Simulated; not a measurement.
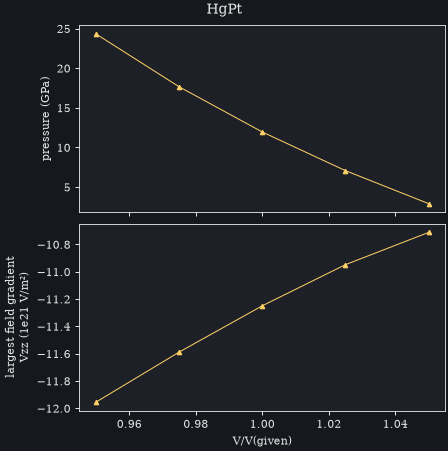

The plot gives the computed pressure and largest field gradient Vzz against V/V(given) for HgPt, space group P4/mmm (No. 123).

The given structure:
```cif
data_structure
_symmetry_space_group_name_H-M 'P 1'
_symmetry_Int_Tables_number 1
_cell_length_a 2.9710
_cell_length_b 2.9710
_cell_length_c 3.8250
_cell_angle_alpha 90.000
_cell_angle_beta 90.000
_cell_angle_gamma 90.000
_cell_volume 33.76
loop_
_atom_site_label
_atom_site_type_symbol
_atom_site_fract_x
_atom_site_fract_y
_atom_site_fract_z
_atom_site_occupancy
Hg1 Hg 0.00000 0.00000 0.00000 1
Pt1 Pt 0.50000 0.50000 0.50000 1
```

Method: periodic Kohn-Sham DFT of a crystal at fixed atoms, scaled to the stated factor times the given cell; pressure positive in compression. Level: PBE, no spin-orbit coupling.

- method: frozen-core PAW
- relativity: scalar
- k mesh: 12×12×10
- occupations: Fermi–Dirac
- smearing width: 0.05 eV
- wave cutoff: 420 eV
- PAW set: soft_2

V(given) is 16.88 Å³/atom.

### What does the pressure do across the range?

It falls from 24.3 GPa at V/V(given) 0.950 to 2.9 GPa at 1.050.

### What does the largest field gradient Vzz do across the range?

It rises from −11.954 1e21 V/m² at V/V(given) 0.950 to −10.712 1e21 V/m² at 1.050.

Caveats: field gradient without spin-orbit coupling on heavy atoms; no gap: field gradients move with the k mesh; no spin-orbit coupling on heavy atoms; the volumes run don't bracket the minimum of the energy, so any equilibrium value is extrapolated; shape and atomic fractions are frozen while scaling, which makes layered, chain and framework solids too stiff.

The computed values:

| V/V(given) | pressure (GPa) | largest field gradient Vzz (1e21 V/m²) |
| --- | --- | --- |
| 0.950 | 24.3 | −11.954 |
| 0.975 | 17.7 | −11.588 |
| 1.000 | 12.0 | −11.249 |
| 1.025 | 7.1 | −10.948 |
| 1.050 | 2.9 | −10.712 |

Timing: 5 timed runs behind this (inputs of 2 atoms) needed 5.4 to 16 s of wall time each (median 5.8 s), on one thread (processor not recorded). The program was a development build.
